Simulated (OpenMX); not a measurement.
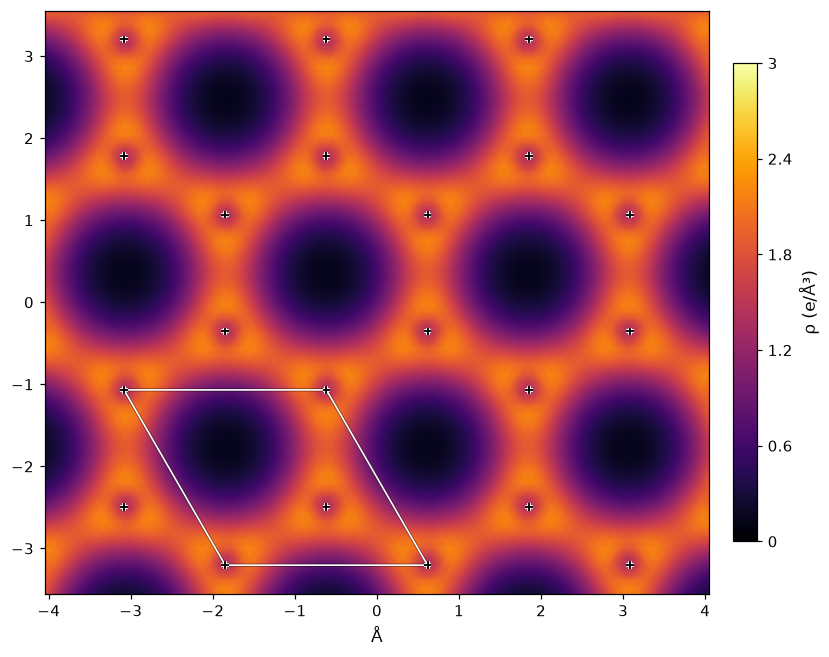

The valence pseudo-density on a plane through atoms (crosses mark nuclei in the plane).

The calculation used Kohn-Sham DFT of a periodic cell, PBE, OpenMX 2013 PBE set (OpenMX 3.8.5).

Candidates:
A. Rb, a = 5.91 Å, b = 5.91 Å, c = 5.46 Å, α = 90.00°, β = 90.00°, γ = 90.00°. Space group I4/mmm; a cell that goes back to a database of computed crystals (as listed there, or changed since), not necessarily the ambient phase.
B. Al, a = 3.18 Å, b = 3.18 Å, c = 3.18 Å, α = 90.00°, β = 90.00°, γ = 90.00°. Space group Im-3m; a cell that goes back to a database of computed crystals (as listed there, or changed since), not necessarily the ambient phase; computed pressure about 4 GPa in this cell.
C. C, a = 2.47 Å, b = 2.47 Å, c = 24.85 Å, α = 90.00°, β = 90.00°, γ = 120.00°. Space group R-3m; a cell that goes back to a database of computed crystals (as listed there, or changed since), not necessarily the ambient phase; computed pressure about 2 GPa in this cell.

**Which candidate gave the map?**

Candidate C: C on the (001) plane of the conventional cell, which holds C. C–C (1.42 Å): ρ is about 1.9 e/Å³ halfway.

Run times: 3 timed runs behind this needed 19 s to 3.7 min of wall time each, on one thread of Arm Neoverse V1. Among them: PBE single point, 2.8 min. The hosts were shared with other jobs, which can slow a run.
